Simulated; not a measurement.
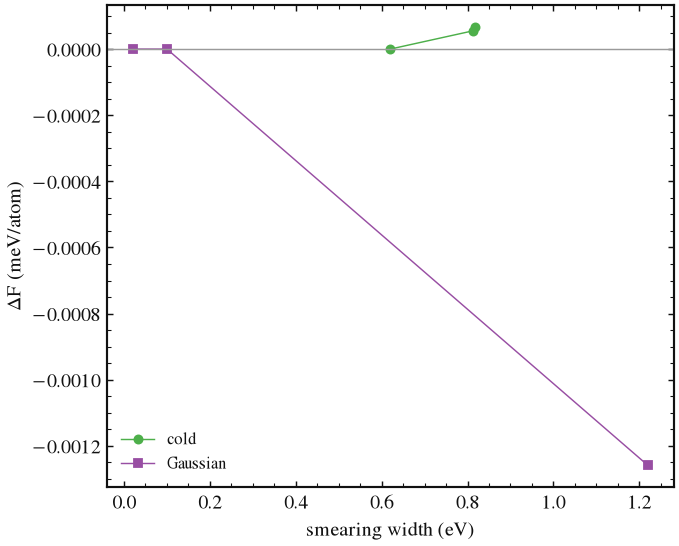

Free energy against smearing width for several smearing schemes.
Al₂O₃ (R-3, 10 atoms in the cell); DFT PBE, scalar-relativistic, plane waves, PAW; cutoff 420 eV, 6×6×6 k-mesh.
ΔF is counted from the tetrahedron result.

### How far does each scheme shift the free energy at its largest width?

Cold smearing: within 1 meV/atom of zero at 0.818 eV. Gaussian smearing: within 1 meV/atom of zero at 1.22 eV. The width hardly matters here: ΔF stays within 1 meV/atom.

Cost: 7 timed runs behind this (PBE single point) took 5.7 to 13 s of wall time each (median 6.9 s), on 2 threads of Intel Xeon at 2.5 GHz (Skylake/Cascade Lake) or Intel Xeon at 2.7 GHz. Shared hosts; development build.
